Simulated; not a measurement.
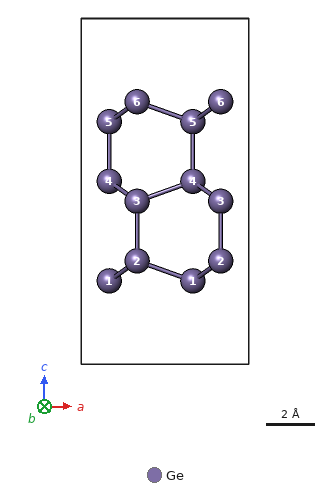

The structure (ball-and-stick view of the 2 × 1 repeat of the cell, with the vacuum cut short, along the b axis; atoms are numbered from 1 in the order of the input). An atom can appear more than once, as a periodic image.

# Run report: Ge, single-point calculation

System: Ge (slab, 6 atoms in the cell).
Method: DFT r2SCAN, scalar-relativistic, plane waves, PAW, no spin polarisation.

The structure derives from a Materials Project entry. It belongs to a series of runs on one base structure; here: functional: r2scan. Figures and captions count atoms from 1; the log counts them from 0 in places.

**Output**
```
Engine: dft, x86_64-unknown-linux-gnu
Pseudopotentials: kind: paw
Pseudopotential: Ge, paw, valence charge 14, recommended cutoff 500 eV (meta_gga), Ge.paw
Functional definition: r2SCAN
  parameter k0 = 0.174
  parameter k1 = 0.065
  parameter a1 = 4.9479
  exchange = r2scan_x(k0 = k0, k1 = k1, a1 = a1)
  correlation = r2scan_c
Crystal: 6 atoms, lattice volume = 321.371 Å³
Basis set: ecut = 500 eV, 8237 PW (Γ), exchange–correlation on 120×120×720 points (64 copies of the dense FFT grid, shifted against one another)
Bands: 51, of which v1, the nominal top of the filled ones, is band 42 counted from 1 (41 counted from 0)
Symmetry: 6 space group operations
k-points: 12 of 81 (time reversal used)
Non-local potential: Ge, projectors of the file, l = 0: 2, l = 1: 2, l = 2: 3, l = 3: 1
PAW form: soft (Blöchl's): semilocal exchange-correlation on the pseudo side does not see the compensation charge
PAW frozen core: Ge, regenerated for the run's functional (the file was generated under x = pbe(κ = 0.804, μ = 0.2195149727645171), c = pbe(β = 0.06672455060314922))
PAW one-centre angular grid: Ge, 590 points (default); XC on 160 Gauss nodes
Initial density: superposition of atomic densities (neutral atoms: chi_scale 0, normalization atom), corrected by the library's trained network
Initial wavefunctions: pseudopotential atomic-orbital guess
Functional: x = r2scan, c = r2scan; τ floored in thin density (d = 2e-4 eV/Å³)
SCF iter   1: F=—  HF=-25815.100915 eV  |F-HF|=—  |Δ(HF+E_count)|=         —  Δρ=4.73e-3  dr2=4.08e-2  dr2_τ=9.21e-3  ethr=1.77e-3  p=0.000 e·Å  D=6.09e-14 V/Å  ΔV_dip=-0.00 eV  dr2_dipole=2.46e-6  V_vac-E_F(+/−)=4.78/4.78 eV  ⟨swp⟩=6.6  Hψ=2281  notcnv=0  defer=3
efield: sawtooth ramp at fractional position 0.9800 (placed from the atoms, in the widest stretch of the axis that holds none; the zero of the levels goes with the place), width 0.0400; the density the first Hamiltonian is built on has a dipole p = 0.000 e·Å; the dipole correction subtracts the counter field D = 6.09e-14 V/Å, which shifts the + side's vacuum level by -0.00 eV against the − side's; the planar-averaged density in the ramp window peaks in size at 1.3e-5 e/Å³
preconditioner: auto → LDOS  [metal: Δε(μ)=0.038 eV  Ē_g=22.962 eV  σ=0.100 eV  W_gap=0.21  n_scr=68 (ndim 8)  ℏωp=19.0 eV  f_vac=0.528  D(μ)=5.00/eV (n_scr^D=12)  β→1.0]
SCF iter   2: F=—  HF=-25815.140638 eV  |F-HF|=—  |Δ(HF+E_count)|=   3.97e-2  Δρ=3.47e-3  dr2=3.04e-2  dr2_τ=3.75e-4  ethr=4.85e-5  p=0.000 e·Å  D=2.06e-5 V/Å  ΔV_dip=-0.00 eV  dr2_dipole=2.78e-6  V_vac-E_F(+/−)=4.70/4.70 eV  ⟨swp⟩=2.2  Hψ=1289  notcnv=0  defer=34
SCF iter   3: F=—  HF=-25815.105008 eV  |F-HF|=—  |Δ(HF+E_count)|=   3.56e-2  Δρ=5.14e-4  dr2=1.14e-3  dr2_τ=9.35e-6  ethr=3.62e-5  p=0.000 e·Å  D=1.01e-5 V/Å  ΔV_dip=-0.00 eV  dr2_dipole=5.45e-7  V_vac-E_F(+/−)=4.73/4.73 eV  ⟨swp⟩=2.0  Hψ=1156  notcnv=0  defer=34
SCF iter   4: F=—  HF=-25815.105267 eV  |F-HF|=—  |Δ(HF+E_count)|=   2.60e-4  Δρ=2.31e-4  dr2=3.93e-4  dr2_τ=2.88e-6  ethr=1.36e-6  p=0.000 e·Å  D=3.18e-7 V/Å  ΔV_dip=-0.00 eV  dr2_dipole=3.75e-11  V_vac-E_F(+/−)=4.73/4.73 eV  ⟨swp⟩=2.0  Hψ=1084  notcnv=0  defer=34
SCF iter   5: F=—  HF=-25815.105230 eV  |F-HF|=—  |Δ(HF+E_count)|=   3.78e-5  Δρ=1.01e-4  dr2=1.45e-4  dr2_τ=3.50e-7  ethr=4.68e-7  p=-0.000 e·Å  D=-7.92e-7 V/Å  ΔV_dip=0.00 eV  dr2_dipole=1.22e-8  V_vac-E_F(+/−)=4.73/4.73 eV  ⟨swp⟩=2.9  Hψ=1200  notcnv=0  defer=34
SCF iter   6: F=—  HF=-25815.105225 eV  |F-HF|=—  |Δ(HF+E_count)|=   4.19e-6  Δρ=3.86e-5  dr2=3.33e-5  dr2_τ=2.66e-8  ethr=1.73e-7  p=0.000 e·Å  D=3.66e-7 V/Å  ΔV_dip=-0.00 eV  dr2_dipole=2.11e-10  V_vac-E_F(+/−)=4.73/4.73 eV  ⟨swp⟩=2.3  Hψ=739  notcnv=0  defer=34
SCF iter   7: F=—  HF=-25815.105288 eV  |F-HF|=—  |Δ(HF+E_count)|=   6.22e-5  Δρ=2.30e-5  dr2=6.49e-6  dr2_τ=1.63e-8  ethr=3.97e-8  p=0.000 e·Å  D=2.72e-7 V/Å  ΔV_dip=-0.00 eV  dr2_dipole=1.90e-10  V_vac-E_F(+/−)=4.74/4.74 eV  ⟨swp⟩=2.1  Hψ=978  notcnv=0  defer=34
SCF iter   8: F=—  HF=-25815.105287 eV  |F-HF|=—  |Δ(HF+E_count)|=   8.92e-7  Δρ=9.27e-6  dr2=1.23e-6  dr2_τ=3.34e-9  ethr=7.72e-9  p=0.000 e·Å  D=4.72e-7 V/Å  ΔV_dip=-0.00 eV  dr2_dipole=1.63e-9  V_vac-E_F(+/−)=4.74/4.74 eV  ⟨swp⟩=2.0  Hψ=997  notcnv=0  defer=34
SCF iter   9: F=-25815.105287 eV  HF=-25815.105287 eV  |F-HF|=4.59e-8  |Δ(HF+E_count)|=   1.57e-7  Δρ=3.08e-6  dr2=5.87e-8  dr2_τ=7.62e-10  ethr=1.19e-10  p=0.000 e·Å  D=5.96e-8 V/Å  ΔV_dip=-0.00 eV  dr2_dipole=4.93e-11  V_vac-E_F(+/−)=4.74/4.74 eV  ⟨swp⟩=15.8  Hψ=4608  notcnv=0
SCF 1 converged in 9 iterations: F = -25815.105287 eV  dr2 = 5.87e-8
  greatest PAW one-centre occupation: 0.998 electrons in one spin orbital (limit 2), on the Ge atom at site 0 (counted from 0), in its partial waves of l = 2
WARN: The output density's exchange-correlation potential varies sharply where the density is thin. Do not read a vacuum level from v_tot or v_xc, or from such a field of the output density. On a cell that repeats whose density bears no net charge and no dipole along the vacuum's axis use v_es (v_loc + v_h of the components); under efield.dipole_correction with no amplitude use v_es + v_field, which holds any external_charges[].barrier, or the levels of the report's work_function block, which leave it out; under a non-zero efield.amplitude the vacuum is tilted and has no level; on a cell that repeats and bears such a dipole with no correction it is tilted too, and efield.dipole_correction with no amplitude gives each side of its ramp a level where efield: is served; in a cell that repeats whose density bears a net charge (total_charge, or a fill off its count) it is curved and has none; of a slab under crystal.periodic whose density bears no net charge use v_es, which has a level on each side, short of where the two are joined; of another it falls or rises all the way out and has none; of a slab beside external_charges read slab_vacuum_level instead, which it has where they leave it neutral. The grid or the basis barely resolves most such structure, and the values can differ between equally converged runs; as a rule a tighter scf.convergence.dr2_threshold does not remove it. Where the density itself ripples (under the LDA too) a higher basis.ecutwfc lessens it. The files hold the spikes' plane waves up to the density's cutoff. Files: v_tot_of_output_density and the like, and their columns of v_z.tsv (output.write_potential); v_xc_of_output_density and the like, and their columns of v_comp_z.tsv (output.write_potential_components). Measured: with its Gaussian average of σ = 0.25 Å subtracted twice, the exchange-correlation potential is over 0.1 eV at 1180 of the grid points where the equally averaged density (valence and model cores) is under 1e-3 e/Å³, and 0.204 eV at the most among them, at an averaged density of 9.0e-9 e/Å³. The input density's (outcome.potential() and, of a run that writes arrays, v_tot and v_xc) is over 0.1 eV, so measured, at 2932 points of its own thin density, 0.553 eV at the most. See output.write_potential in the manual, Limitations
SCF converged after 9 iterations
Free energy (F): -25815.105287 eV
Harris-Foulkes:  -25815.105287 eV  (|F-HF|=4.59e-8)
Internal energy: -25815.078260 eV  (E = F + TS)
E sigma→0 (E₀):  -25815.091774 eV
Entropy (-TS):   -0.027027 eV (-4.504 meV/atom)
Fermi energy:    0.663312 eV
Dipole field:    D = -0.000007 V/Å  (p = -0.000013 e·Å, saw-weighted, corrected)
Work function:   Φ+ = 4.7353 eV   Φ− = 4.7351 eV
Levels:          The Fermi level and band energies are counted from a zero that moves with the ramp; work functions are not
--- Per-component energies (eV) ---
  E_band       = -1564.642539
  E_kinetic    = 659.543813
  E_local      = -69850.771909  (includes V_loc(G=0)·N_el)
  E_nonlocal   = 2513.442157
  E_hartree    = 33717.146794
  E_xc         = -410.672937
  E_vxc        = -402.698802  (∫ρ·V_xc dr)
  E_paw        = -12198.309685  (= ΣΔE_a)
  E_vpaw       = -1941.862806  (= ΣTr[D̂ρ^β])
  E_aug_tail   = 0.000092  (compensation charges beyond the density's cutoff)
  E_vtau       = 23.439521  (kinetic-family band-sum trace: ∫τ·v_τ [+ j·A + Jᵃ·Aᵃ] dr)
  E_efield     = 0.000000  (sawtooth field / dipole correction)
  E_vefield    = 0.000000  (∫n·V_field dr)
  E_ewald      = 19761.058010
  E_core_change = -6.514595  (= ΣΔE_core)
  E_smearing   = -0.027027  (= −TS)
  E_closure    = -0.000000  (closes the sum)
  Σ components = -25815.105287   (vs F -25815.105287, Δ=0.00e0)
--- Forces (eV/Å), atoms counted from 1 ---
  atom   1  Ge     0.00000000    -0.00000000     0.40948939
  atom   2  Ge     0.00000000     0.00000000    -0.38660846
  atom   3  Ge     0.00000000     0.00000000     0.22907324
  atom   4  Ge     0.00000000    -0.00000000    -0.22907315
  atom   5  Ge     0.00000000    -0.00000000     0.38660359
  atom   6  Ge     0.00000000     0.00000000    -0.40948369
  max |Σ_I F_I| component: 9.19e-7 eV/Å
--- Stress (GPa, compression-positive) ---
       -1.245864       0.000000       0.000000
        0.000000      -1.245864      -0.000000
       -0.000000      -0.000000      -0.505955
  P = ⅓ Tr σ = -0.9992 GPa (-9.992 kbar)
--- Band table (eV; the first three rows and the last of 12) ---
  k-point 0: bands = ["-24.5295", "-24.5295", "-24.4798", "-24.4688", "-24.4652", "-24.4652", "-24.3450", "-24.3450", "-24.3442", "-24.3442", "-24.3082", "-24.3082", "-24.2875", "-24.2875", "-24.2654", "-24.2654", "-24.2556", "-24.2556", "-24.2260", "-24.2240", "-24.2113", "-24.2098", "-24.1074", "-24.1074", "-24.1073", "-24.1073", "-24.0706", "-24.0706", "-24.0703", "-24.0703", "-11.7410", "-10.9729", "-10.2237", "-5.7572", "-3.5833", "-0.8564", "-0.3085", "-0.3085", "0.3311", "0.3311", "0.8755", "0.8755", "1.2813", "1.6698", "2.0564", "2.4098", "3.8240", "3.8240", "4.7284", "4.7284", "5.2484"]
  k-point 1: bands = ["-24.5336", "-24.5318", "-24.4869", "-24.4643", "-24.4594", "-24.4532", "-24.3481", "-24.3472", "-24.3452", "-24.3442", "-24.3150", "-24.3140", "-24.2836", "-24.2812", "-24.2661", "-24.2628", "-24.2595", "-24.2497", "-24.2245", "-24.2227", "-24.2061", "-24.2043", "-24.1163", "-24.1162", "-24.1154", "-24.1150", "-24.0677", "-24.0671", "-24.0637", "-24.0634", "-11.6066", "-10.8375", "-10.0841", "-5.7733", "-3.6962", "-1.5859", "-1.3753", "-0.7316", "-0.5801", "0.0636", "0.3847", "0.6070", "1.6205", "2.2821", "2.8560", "3.3352", "3.8964", "4.2408", "4.6120", "5.2053", "5.3266"]
  k-point 2: bands = ["-24.5387", "-24.5358", "-24.4976", "-24.4583", "-24.4460", "-24.4288", "-24.3539", "-24.3538", "-24.3473", "-24.3422", "-24.3262", "-24.3262", "-24.2772", "-24.2731", "-24.2684", "-24.2637", "-24.2534", "-24.2395", "-24.2286", "-24.2221", "-24.1904", "-24.1875", "-24.1332", "-24.1330", "-24.1293", "-24.1278", "-24.0663", "-24.0655", "-24.0523", "-24.0521", "-11.2121", "-10.4404", "-9.6719", "-5.9934", "-4.3469", "-3.0873", "-2.6866", "-1.5687", "-1.1144", "-0.4671", "0.0742", "0.4426", "1.0063", "2.5188", "2.8509", "3.5644", "4.8450", "5.0101", "5.0506", "5.8562", "5.8844"]
  k-point 11: bands = ["-24.5544", "-24.5264", "-24.5264", "-24.4106", "-24.3877", "-24.3822", "-24.3822", "-24.3759", "-24.3759", "-24.3606", "-24.3591", "-24.3128", "-24.3128", "-24.2683", "-24.2683", "-24.2320", "-24.2273", "-24.2118", "-24.2118", "-24.2103", "-24.1801", "-24.1801", "-24.1499", "-24.1499", "-24.1351", "-24.1351", "-24.1178", "-24.1178", "-24.0158", "-24.0157", "-8.9827", "-8.9827", "-7.6653", "-7.6653", "-6.9541", "-6.9541", "-3.6786", "-2.9977", "-2.3964", "-1.7951", "-1.7951", "0.5039", "0.5039", "3.5453", "3.9448", "3.9448", "5.3241", "6.5180", "6.5180", "7.3659", "7.6405"]
```

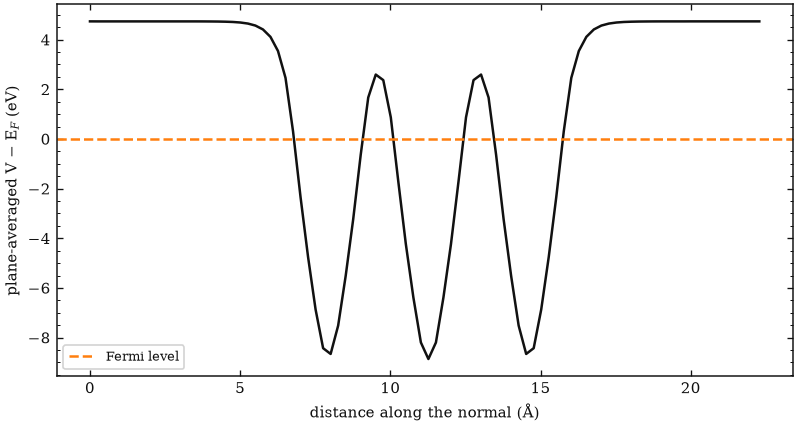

Plane average of the electrostatic potential energy of an electron across the cell, from the Fermi level. The vacuum level lies 4.74 eV above the Fermi level.

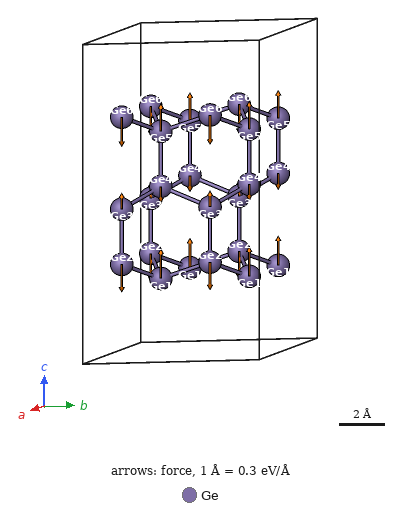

Forces on the atoms as orange arrows (ball-and-stick view of the 2 × 2 repeat of the cell, with the vacuum cut short, seen slightly off an axis; atoms are numbered from 1 in the order of the input). The largest act on Ge1, Ge6 (0.41 eV/Å); Ge2, Ge5 (0.39 eV/Å); Ge3, Ge4 (0.23 eV/Å). The geometry is not a stationary point of this energy.

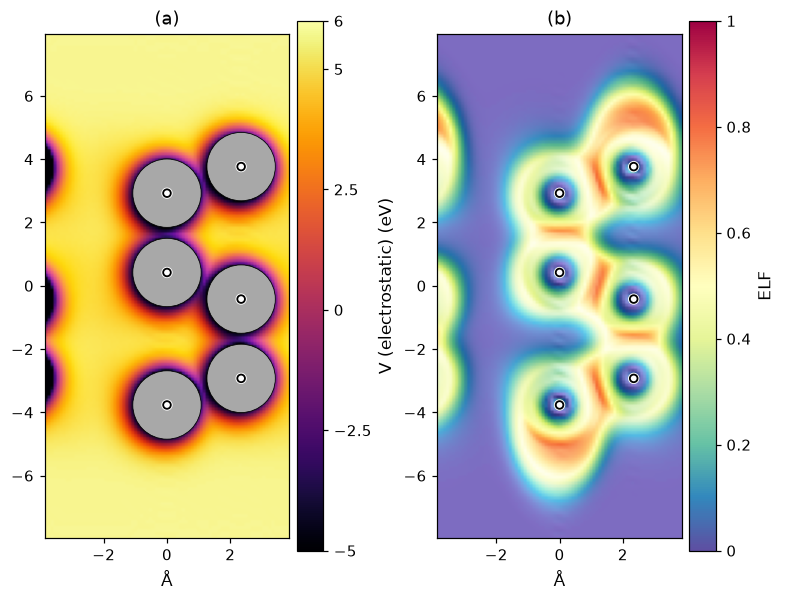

(a) electrostatic potential energy of an electron; (b) ELF on the (110) plane of the calculation cell, a cut from vacuum to vacuum. Circles mark the nuclei in the plane (Ge). Grey discs, where drawn, cover atomic cores. In a PAW calculation such maps are meaningful between the atoms, not at the nuclei.

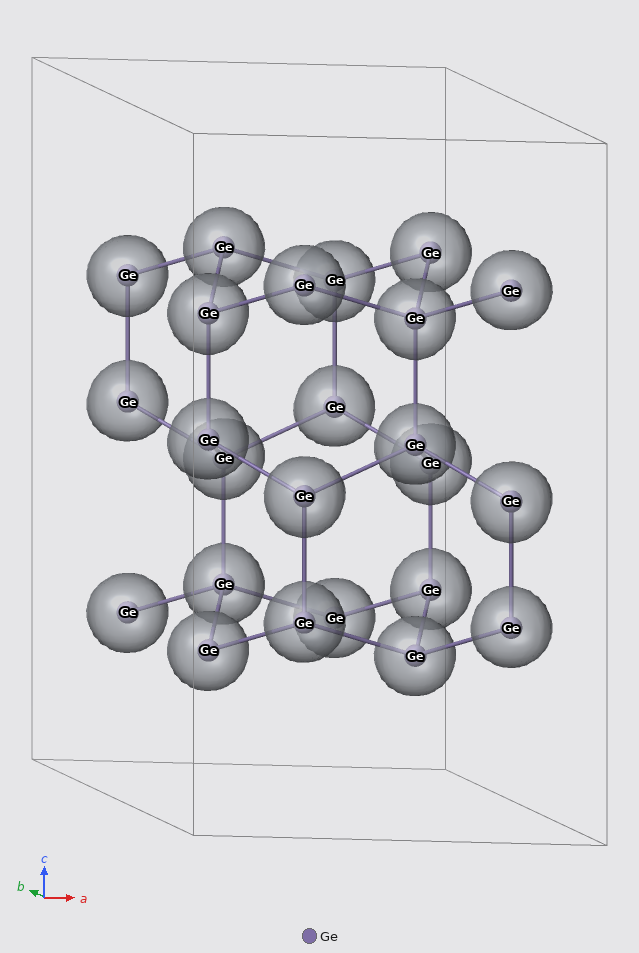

Isosurface of the valence charge density (pseudo) at 0.8 e/Å³ (grey), seen slightly off an axis. Sticks mark near contacts. At this value the density breaks into separate islands; it holds about 70 % of the electrons treated as valence (semicore included). It is pinched off along the Ge–Ge (2.49 Å) contacts. On the grid the lowest density along these lines, outside the cores, is 0.48 e/Å³ (Ge–Ge, 2.49 Å).

The run was set up as follows.

**The input**
```yaml
crystal:
  lattice:
    - [4.0581567079, 0.0, 0.0]
    - [-2.029078354, 3.5144668016, 0.0]
    - [0.0, 0.0, 22.5329916876]
  atoms:
    - { symbol: Ge, position: [0.3333333333, 0.6666666667, 0.3328452832] }
    - { symbol: Ge, position: [0.6666666667, 0.3333333333, 0.3701445245] }
    - { symbol: Ge, position: [0.6666666667, 0.3333333333, 0.4813503793] }
    - { symbol: Ge, position: [0.3333333333, 0.6666666667, 0.5186496207] }
    - { symbol: Ge, position: [0.3333333333, 0.6666666667, 0.6298554755] }
    - { symbol: Ge, position: [0.6666666667, 0.3333333333, 0.6671547168] }
basis:
  ecutwfc: 500
kpoints:
  mp_grid: { grid: [9, 9, 1] }
hamiltonian:
  xc: r2scan
scf:
  occupations: { method: gaussian, width: 0.1 }
output:
  forces: true
  stress: true
  eigenvalues: true
  write_density: true
  write_potential: true
  elf: true
  volumetric_format: npy
efield:
  axis: 3
  dipole_correction: true
  ramp_width: 0.04
```

Launched with:
```bash
dft run input.yaml --threads 1 --pin off --max-ram 2560MiB --backend cpu --events-out ev --progress --plain --runs-dir out
```

**Summary**

```tsv
quantity	value
outcome	converged
electrons treated	84
free energy	−25815.1053 eV
work function, top face	4.74 eV
work function, bottom face	4.74 eV
Fermi energy	0.663 eV
gap on the k-point mesh	none (metallic)
work function (upper face)	4.74 eV
largest force (length of the vector)	0.409 eV/Å
hardware	1 thread of Intel Xeon @ 2.50GHz (Skylake/Cascade Lake), 189 GiB of memory available, shared host
wall time	89 s
peak memory	1.1 GiB
```

**Notes**

The program warns: the exchange-correlation potential is rough where the density is thin.
